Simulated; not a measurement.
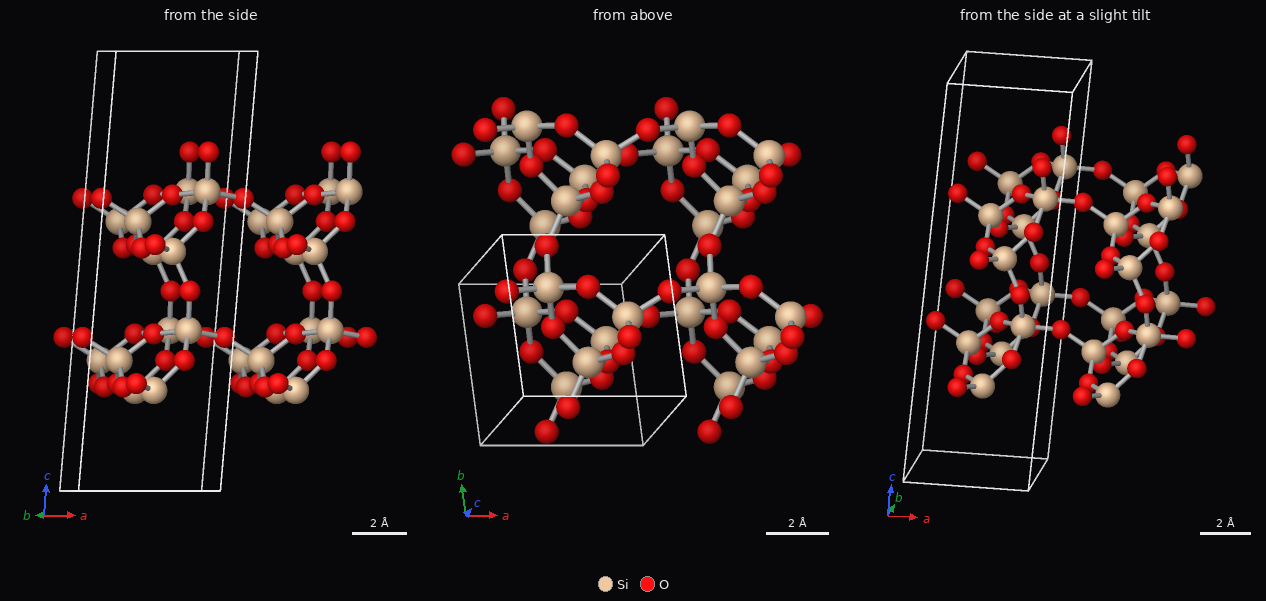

A ball-and-stick picture of a periodic slab, seen from the side, from above and from the side at a slight tilt. The surface normal points up in side views; the box is the simulation cell. 2×2 cells are drawn in the plane, with atoms at the edges repeated.

The cell holds 6 Si, 12 O.

Q: Which species face the vacuum on either side?

A: The top face ends in O, the bottom face in O and Si. The faces differ, so the slab can carry a dipole.

Q: Estimate the thickness.

A: About 9 Å from the lowest to the highest atom, with about 7 Å of vacuum to the next image.

Q: State the number of planes and their content from above.

A: Eight planes: O / SiO2 / SiO / SiO2 / O / SiO2 / SiO / SiO2.

The structure was taken from a structure listed in the Materials Project. The crystal was then opened or pressed together across a cut. It went into a calculation with the program.

At this level of theory the run's own cell isn't at rest (forces up to 1.6 eV/Å), so its distances can differ from those at equilibrium, the more so the softer the solid.

The LDA single point behind this (18 atoms in its input) took 28 s of wall time on 2 threads of AMD EPYC 9R45 (Zen 5), with a peak memory of 1.1 GiB. The command was `dft run input.yaml --threads 2 --pin off --max-ram 5120MiB --backend cpu --events-out ev --progress --plain --runs-dir out`. The host was shared, and the program was a development build.
